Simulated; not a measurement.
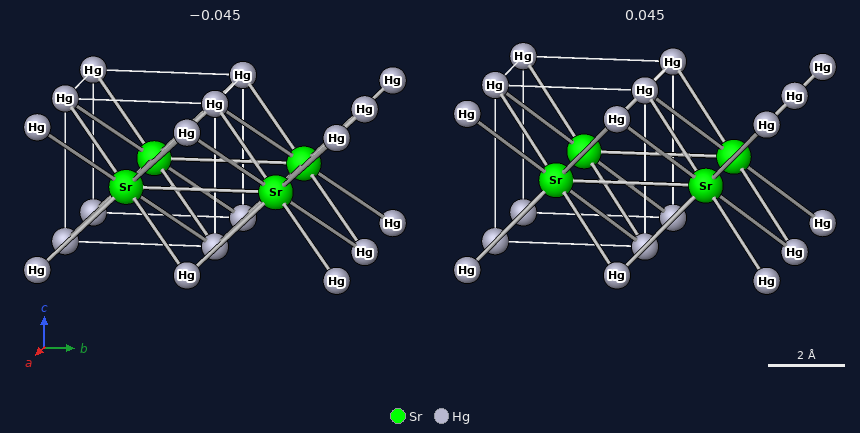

A crystal of SrHg (set up in Pm-3m), under strain along c alone (the other axes held, atoms fixed by symmetry), with energies (extrapolated to zero smearing) counted from the relaxed crystal, which is the row at zero. The picture shows the first and the last member. Style: ball-and-stick. Shown: the cell of the calculation, repeated 2 × 2 × 1 with one cell outlined, slightly off an axis.

Computed with an electronic-structure code: DFT PBE, scalar-relativistic, plane waves, PAW. Set-up: plane-wave cutoff 420 eV; k-point mesh 10 × 10 × 10; occupations gaussian; smearing width 0.1 eV; no spin polarisation.

```tsv
strain	energy (meV/atom)	a (Å)	c (Å)
−0.045	11.52	4.016	3.835
−0.03	5.08	4.016	3.896
−0.015	?	?	?
0.0	0.00	4.016	4.016
0.015	1.20	4.016	4.076
0.03	4.76	4.016	4.137
0.045	10.37	4.016	4.197
```

Fill in the missing row.

Answer. A parabola through three neighbouring rows (−0.045, −0.03, 0.0) gives, with Lagrange weights, (−0.3333)(11.52) + (1.0000)(5.08) + (0.3333)(0.00) = 1.24 meV/atom. The calculation gives 1.31 meV/atom (a = 4.016 Å, c = 3.956 Å). The estimate is 0.07 meV/atom too low. From the first member to the last: Sr–Sr 3.835 → 4.197 Å, Hg–Sr 3.427 → 3.531 Å.

The whole series:

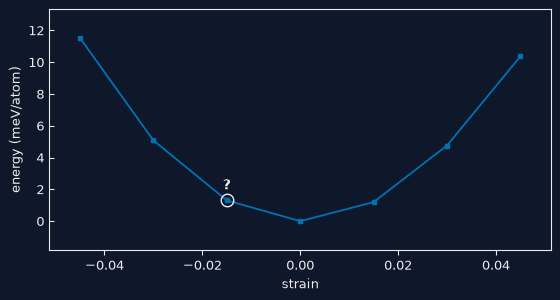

Cost: 7 of the runs behind this (PBE single point; inputs of 2 atoms) took 2.8 to 3.1 s of wall time each (median 3 s), on one thread (processor not recorded). Launch command of the longest: `dft run input.yaml --threads 1 --pin off --max-ram 1331MiB --backend cpu --events-out ev --progress --plain --runs-dir out`. The program was a development build.
